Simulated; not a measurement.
# A series of single points on CsGeBr3

System: CsGeBr3 (R3m, 5 atoms in the cell).
Method: Kohn-Sham DFT of a periodic cell, PBEsol, built-in PAW, no spin polarisation.

The 5 runs differ only in the geometry, by a strain of the cell at fixed fractional positions. Against run 3, the strain is εxx = η and εyy = η. The structure derives from a Materials Project entry.

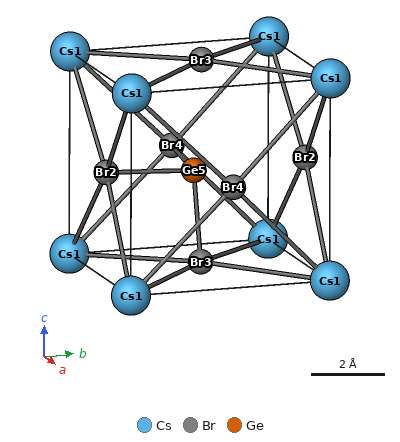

Figure 1. The structure of run 3 (ball-and-stick view of the cell of the calculation, seen slightly off an axis; atoms are numbered from 1 in the order of the input). An atom can appear more than once, as a periodic image.

## Input of run 3
```yaml
crystal:
  lattice:
    - [4.0089756599, 2.3145831764, 3.3349688208]
    - [-4.0089756599, 2.3145831764, 3.3349688208]
    - [0.0, -4.6291663528, 3.3349688208]
  atoms:
    - { symbol: Cs, position: [0.00130404, 0.00130404, 0.00130404] }
    - { symbol: Br, position: [0.50547246, 0.02866813, 0.50547246] }
    - { symbol: Br, position: [0.50547246, 0.50547246, 0.02866813] }
    - { symbol: Br, position: [0.02866813, 0.50547246, 0.50547246] }
    - { symbol: Ge, position: [0.47708291, 0.47708291, 0.47708291] }
hamiltonian:
  xc: pbesol
  pseudopotentials: { kind: paw }
kpoints:
  mp_grid: { grid: [4, 4, 4] }
scf:
  occupations: { method: fermi_dirac, width: 0.05 }
output:
  forces: true
  stress: true
  eigenvalues: true
```

Command:
```bash
dft run input.yaml --threads 2 --pin off --max-ram 5632MiB --backend cpu --events-out ev --progress --plain --runs-dir out
```

Run 2 differs from it as follows:
```diff
-    - [4.0089756599, 2.3145831764, 3.3349688208]
-    - [-4.0089756599, 2.3145831764, 3.3349688208]
-    - [0.0, -4.6291663528, 3.3349688208]
+    - [3.9692828316, 2.2916665113, 3.3349688208]
+    - [-3.9692828316, 2.2916665113, 3.3349688208]
+    - [0.0, -4.5833330226, 3.3349688208]
```

## Results, with one run withheld

| run | strain parameter η (%) | free energy per atom, from the lowest run given (meV) | pressure (GPa) | gap on the mesh (eV) |
| --- | --- | --- | --- | --- |
| 1 | −4.9505 | 5.60 | 1.56 | 0.96 |
| 2 | −0.9901 | ? | ? | ? |
| 3 | 0.0000 | 0.00 | −0.97 | 1.18 |
| 4 | 0.9901 | 5.90 | −1.34 | 1.22 |
| 5 | 2.9703 | 23.30 | −1.96 | 1.32 |

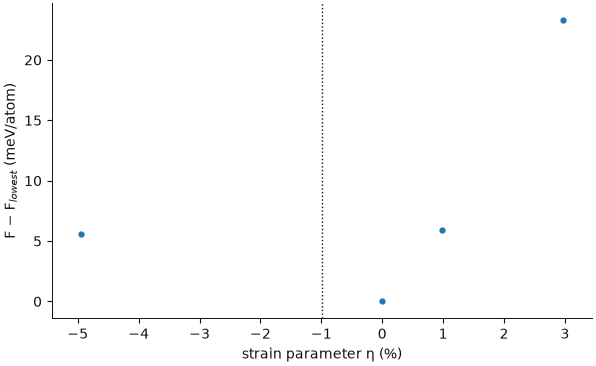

Figure 2. Free energy per atom of the runs given; the dotted line marks run 2.

What should run 2 give?

A quadratic polynomial in the coordinate, fitted to the 4 runs given, misses them by at most 0.21 meV per atom. With x = η + 0.2475, it reads F = −0.87038 + 3.9115 x + 1.1238 x² (meV per atom). At run 2 it gives −3.16 meV per atom, and the run itself gives −3.82. The fit has its minimum at η = −1.9878 %. The gap on the mesh goes, without turning, from 0.96 eV in run 1 to 1.32 eV in run 5; run 2 has 1.13 eV. These are gaps of this functional on this mesh, which can miss the band edges; they aren't the measured gap.

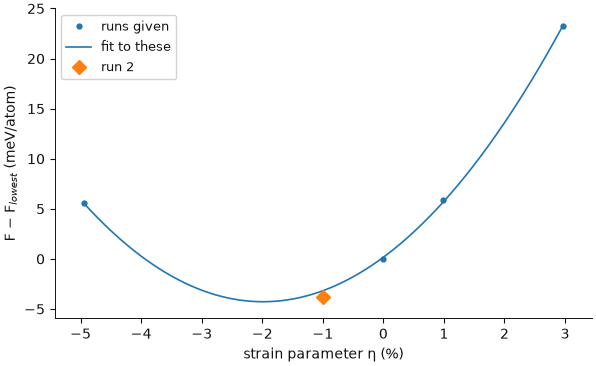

Figure 3. The fit and the withheld run.

## Output, shortened to warnings, some set-up lines, iterations and results (run 2)
```
Basis set: ecut = 420 eV, 3569 PW (Γ), exchange–correlation on 80×80×80 points (8 copies of the dense FFT grid, shifted against one another)
Symmetry: 6 space group operations
k-points: 13 of 64 (time reversal used)
Initial density: superposition of atomic densities (neutral atoms: chi_scale 0, normalization atom), corrected by the library's trained network
[...]
SCF iter   1: F=—  HF=-18054.260086 eV  |F-HF|=—  |Δ(HF+E_count)|=         —  Δρ=1.53e-3  dr2=5.23e-3  ethr=1.77e-3  ⟨swp⟩=8.2  Hψ=1733  notcnv=0
SCF iter   2: F=—  HF=-18054.258073 eV  |F-HF|=—  |Δ(HF+E_count)|=   2.01e-3  Δρ=8.43e-4  dr2=1.46e-3  ethr=1.19e-5  ⟨swp⟩=2.1  Hψ=759  notcnv=0
SCF iter   3: F=—  HF=-18054.258263 eV  |F-HF|=—  |Δ(HF+E_count)|=   1.90e-4  Δρ=2.63e-4  dr2=1.41e-4  ethr=3.32e-6  ⟨swp⟩=2.8  Hψ=627  notcnv=0
SCF iter   4: F=—  HF=-18054.258276 eV  |F-HF|=—  |Δ(HF+E_count)|=   1.34e-5  Δρ=8.43e-5  dr2=1.68e-5  ethr=3.21e-7  ⟨swp⟩=2.0  Hψ=618  notcnv=0
SCF iter   5: F=—  HF=-18054.258288 eV  |F-HF|=—  |Δ(HF+E_count)|=   1.17e-5  Δρ=2.58e-5  dr2=2.08e-6  ethr=3.82e-8  ⟨swp⟩=2.0  Hψ=597  notcnv=0
SCF iter   6: F=—  HF=-18054.258289 eV  |F-HF|=—  |Δ(HF+E_count)|=   1.54e-6  Δρ=8.10e-6  dr2=1.64e-7  ethr=4.74e-9  ⟨swp⟩=2.0  Hψ=630  notcnv=0
SCF iter   7: F=-18054.258289 eV  HF=-18054.258289 eV  |F-HF|=8.56e-9  |Δ(HF+E_count)|=   1.21e-7  Δρ=2.07e-6  dr2=1.28e-8  ethr=2.27e-10  ⟨swp⟩=8.9  Hψ=1692  notcnv=0
SCF 1 converged in 7 iterations: F = -18054.258289 eV  dr2 = 1.28e-8
SCF converged after 7 iterations
Free energy (F): -18054.258289 eV
Harris-Foulkes:  -18054.258289 eV  (|F-HF|=8.56e-9)
Internal energy: -18054.258289 eV  (E = F + TS)
E sigma→0 (E₀):  -18054.258289 eV
Entropy (-TS):   -0.000000 eV (-0.000 meV/atom)
Fermi energy:    4.474371 eV
--- Per-component energies (eV) ---
  E_band       = -326.592978
  E_kinetic    = 650.340726
  E_local      = -4112.345055  (includes V_loc(G=0)·N_el)
  E_nonlocal   = 657.615935
  E_hartree    = 1668.686552
  E_xc         = -1031.306639
  E_vxc        = -500.874671  (∫ρ·V_xc dr)
  E_paw        = -13565.177277  (= ΣΔE_a)
  E_vpaw       = -358.703054  (= ΣTr[D̂ρ^β])
  E_aug_tail   = 0.000277  (compensation charges beyond the density's cutoff)
  E_ewald      = -2323.411715
  E_core_change = 1.338907  (= ΣΔE_core)
  E_smearing   = -0.000000  (= −TS)
  E_closure    = -0.000000  (closes the sum)
  Σ components = -18054.258289   (vs F -18054.258289, Δ=0.00e0)
--- Forces (eV/Å), atoms counted from 1 ---
  atom   1  Cs    -0.00000000     0.00000000     0.00064553
  atom   2  Br     0.01512104    -0.00873013    -0.02329843
  atom   3  Br    -0.00000000     0.01746027    -0.02329843
  atom   4  Br    -0.01512104    -0.00873013    -0.02329843
  atom   5  Ge     0.00000000     0.00000000     0.06924552
  max |Σ_I F_I| component: 4.22e-6 eV/Å
--- Stress (GPa, compression-positive) ---
       -0.598435      -0.000000      -0.000000
        0.000000      -0.598435       0.000000
       -0.000000       0.000000      -0.510037
  P = ⅓ Tr σ = -0.5690 GPa (-5.690 kbar)
```

Cost: 5 timed runs behind this (PBEsol single point; inputs of 5 atoms) needed 3.2 to 3.5 s of wall time each (median 3.4 s), on 2 threads of Arm Neoverse V2. The hosts were shared with other jobs. The program was a development build.
